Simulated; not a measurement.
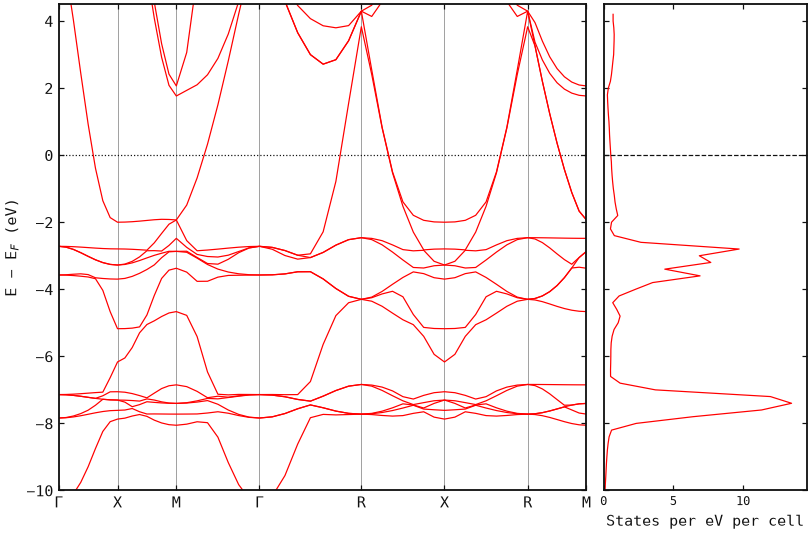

Band structure and density of states. Energies are counted from the Fermi level. The path runs straight from each named point to the next.

Which of these calculations gave it?
A. HfBrN, space group Pmmn, 6 atoms in the cell; PBE
B. ZnCu, space group Pm-3m (No. 221), 2 atoms in the cell; PBE
C. Be₂C, space group Fm-3m (No. 225), 3 atoms in the cell; PBE

Answer. B. A metal: 2 bands cross the Fermi level along this path. Bands cross the Fermi level on Γ–X, M–Γ, Γ–R, R–X, X–R and R–M, and not on X–M. At M the nearest levels lie 1.93 eV below and 1.76 eV above the Fermi level. A simple cubic lattice: the path Γ–X–M–Γ–R–X–R–M runs through the special points of its Brillouin zone.

DFT, PBE, PAW with the program's default frozen-core files, scalar-relativistic, no spin polarisation, 14×14×14 k mesh, 420 eV cutoff, Fermi-Dirac smearing of 0.08 eV.

Time and hardware: 3 timed runs behind this (inputs of 2 to 6 atoms) took 6 s to 3.3 min of wall time each, on 1 to 2 threads (processor not recorded). The program was a development build.
